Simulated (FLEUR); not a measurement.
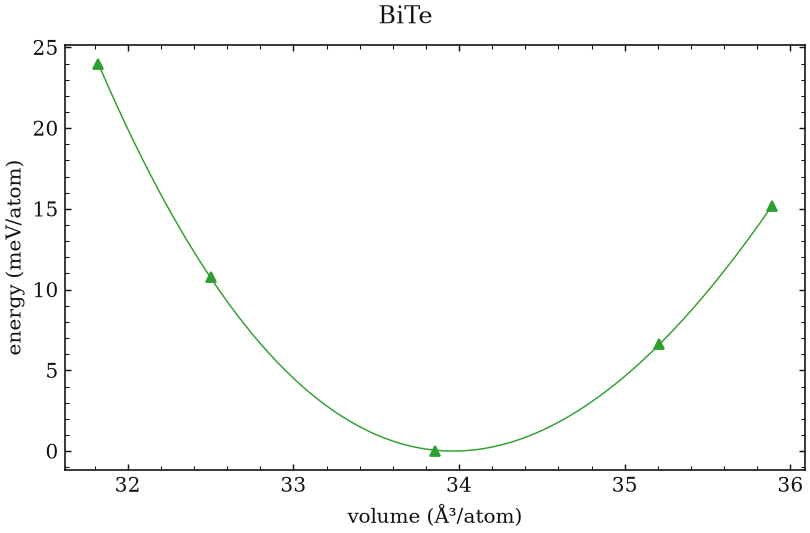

The figure shows the energy against volume for BiTe, space group Fm-3m (No. 225).

The given structure:
```xyz
2
Lattice="0.0000 3.2350 3.2350 3.2350 0.0000 3.2350 3.2350 3.2350 0.0000" Properties=species:S:1:pos:R:3 pbc="T T T"
Bi    0.0000    0.0000    0.0000
Te    3.2350    3.2350    3.2350
```

Calculation (FLEUR MaX-R8.1 (later development tree)): all-electron LAPW DFT, no spin polarisation; energies at scaled volumes of the given cell, shape and fractions fixed, counted from the fit's minimum, third-order Birch-Murnaghan fit. Level: r2SCAN.

- k mesh: 7×7×7
- occupations: Fermi–Dirac
- smearing width: 0.05 eV
- potentials: all electron
- program settings: basis FLAPW, kmax 4.1 1/bohr

This calculation gives: equilibrium volume 33.96 Å³/atom and bulk modulus 49.9 GPa.

Now Bi is replaced by Sn on all its sites, which gives SnTe in the same structure. What happens?

The equilibrium volume falls from 33.96 to 32.36 Å³/atom (−4.7 %) and the bulk modulus falls from 49.9 to 43.4 GPa (−13 %).

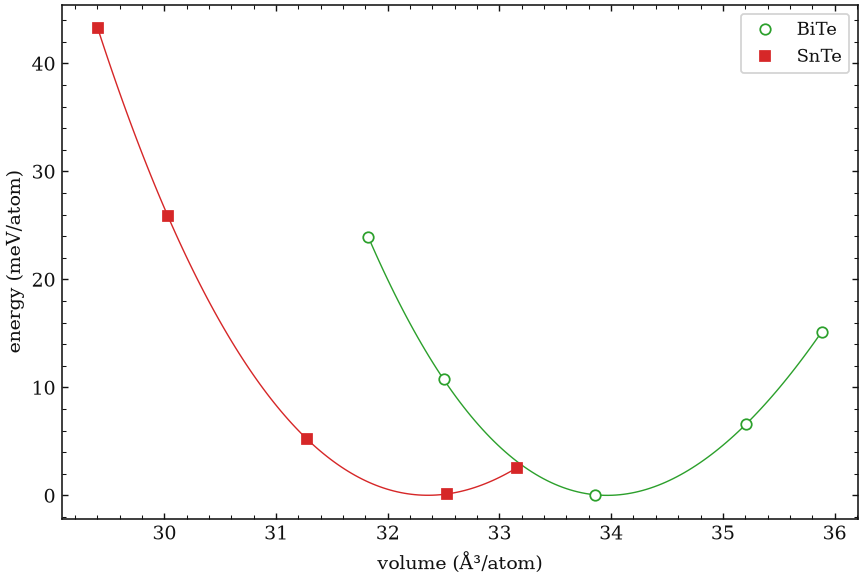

The two results together.

For BiTe, limits of the calculation: spin-orbit coupling left out, heavy elements.

V0 and the bulk modulus come from third-order Birch–Murnaghan fits.
